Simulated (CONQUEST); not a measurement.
## Re: 7 runs along one coordinate

System: Re (P6₃/mmc, 4 atoms in the cell).
Method: Kohn-Sham DFT of a periodic cell, PBEsol, PseudoDojo NC PBEsol, no spin polarisation (CONQUEST 1.3).

The 7 runs differ only in the geometry, by an even scaling of the cell at fixed fractional positions. The structure derives from an entry of the Crystallography Open Database.

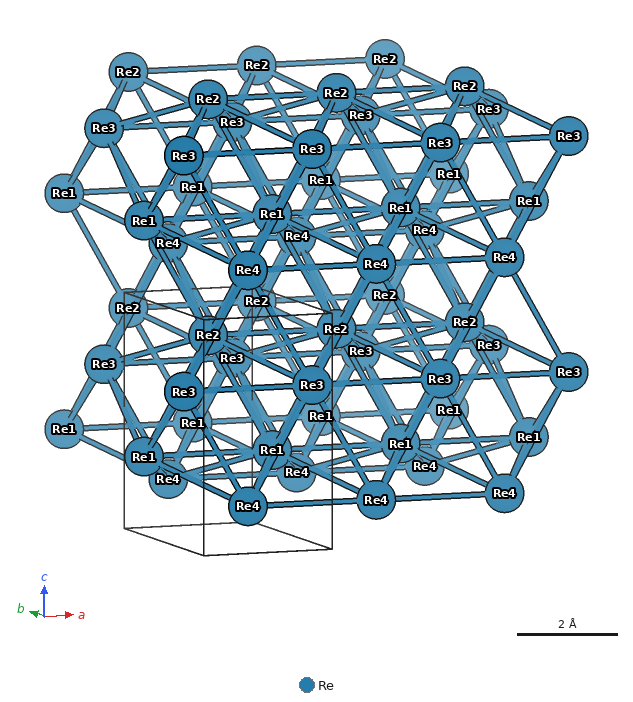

Figure 1. The structure of run 4 (ball-and-stick view of the cell of the calculation, repeated 3 × 2 × 2, seen slightly off an axis; atoms are numbered from 1 in the order of the input). An atom can appear more than once, as a periodic image.

## Input of run 4
```
IO.Title Re
IO.Coordinates coords.dat
IO.FractionalAtomicCoords T
IO.Iprint 2
IO.Iprint_init 1
General.NumberOfSpecies 1
General.PseudopotentialType hamann
AtomMove.TypeOfRun static
AtomMove.FullStress T
Grid.PointsAlongX 32
Grid.PointsAlongY 48
Grid.PointsAlongZ 48
DM.SolutionMethod diagon
Diag.MPMesh T
Diag.GammaCentred T
Diag.MPMeshX 10
Diag.MPMeshY 6
Diag.MPMeshZ 6
Diag.kT 0.00183747
minE.SCTolerance 1e-6
SC.MaxIters 100
IO.AtomChargeOutput T
%block ChemicalSpeciesLabel
1 186.210 Re
%endblock
```

Command:
```bash
OMP_NUM_THREADS=1 Conquest
```

Lattice vectors (Å) and fractional positions of run 4:
```
   2.760800    0.000000    0.000000
   0.000000    4.458200    0.000000
   0.000000    0.000000    4.781846
Re  0.000000  0.750000  0.333333
Re  0.500000  0.750000  0.833333
Re  0.000000  0.250000  0.666667
Re  0.500000  0.250000  0.166667
```

Run 6 has the same physical settings and fractional positions; its lattice vectors (Å) are:
```
   2.797130    0.000000    0.000000
   0.000000    4.516867    0.000000
   0.000000    0.000000    4.844772
```

## Results, with one run withheld

```csv
run,volume per atom (Å³),"free energy per atom, from the lowest run given (meV)",pressure (GPa)
1,13.831,75.60,28.68
2,14.125,32.66,18.28
3,14.420,8.09,8.65
4,14.714,0.00,0.40
5,15.008,6.34,−7.26
6,15.303,?,?
7,15.597,56.52,−19.80
```

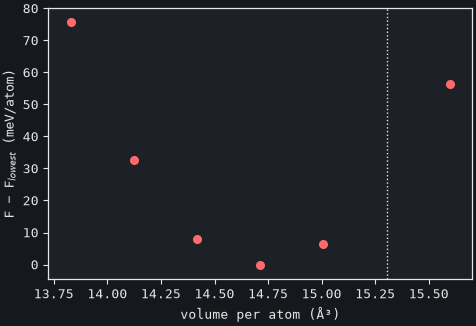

Figure 2. Free energy per atom of the runs given; the dotted line marks run 6.

What should run 6 give?

A cubic polynomial in V^(−2/3) (the Birch–Murnaghan form), fitted to the 6 runs given, misses them by at most 0.03 meV per atom. With x = V^(−2/3) − 0.16743 Å⁻², it reads F = 1.3782 + 2896.5 x + 1.4819e+06 x² + 4.066e+06 x³ (meV per atom). At run 6 it gives 25.73 meV per atom, and the run itself gives 25.67. The slope of the fit gives a pressure −dF/dV of −13.78 GPa there, and the run prints −13.93 GPa. The two needn't agree exactly: the fit is approximate, and the printed stress carries an error of its own. The fit has its minimum at 14.726 Å³ per atom, where V d²F/dV² gives 394 GPa. Cell shape and fractional positions are held, so this is the stiffness under even scaling; the relaxed bulk modulus wasn't computed.

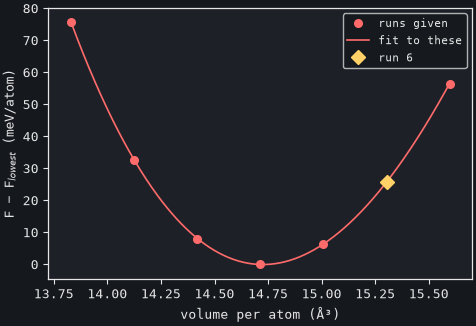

Figure 3. The fit and the withheld run.

## Some lines of the output (run 6)
```
[...]
          DFT Total Energy                 :      -347.055713108259908 Ha
          Free Energy (E-TS)               :      -347.081331336324808 Ha
          DFT Total Energy                 :      -347.079081185799623 Ha
          Free Energy (E-TS)               :      -347.080546928189960 Ha
          DFT Total Energy                 :      -347.079570074412800 Ha
          Free Energy (E-TS)               :      -347.080528758344030 Ha
          DFT Total Energy                 :      -347.079575426919632 Ha
          Free Energy (E-TS)               :      -347.080528334391317 Ha
          DFT Total Energy                 :      -347.079574898197450 Ha
          Free Energy (E-TS)               :      -347.080528331421135 Ha
          DFT Total Energy                 :      -347.079574929892885 Ha
      | Free Energy as E-TS      =      -347.080528331421135 Ha
      |* DFT total energy        =      -347.079574929892885 Ha
    force: Average pressure:    -13.93282249 GPa
```

Notes: Spin–orbit coupling is left out, which matters for Re. With a small basis of atomic orbitals these values can differ much from converged plane-wave results.

Timing: 7 timed runs behind this (PBEsol equation of state) took 1.7 to 2.1 min of wall time each (median 1.9 min), on one thread of Intel Xeon 6975P-C (Granite Rapids). The hosts were shared, so the times are rough.
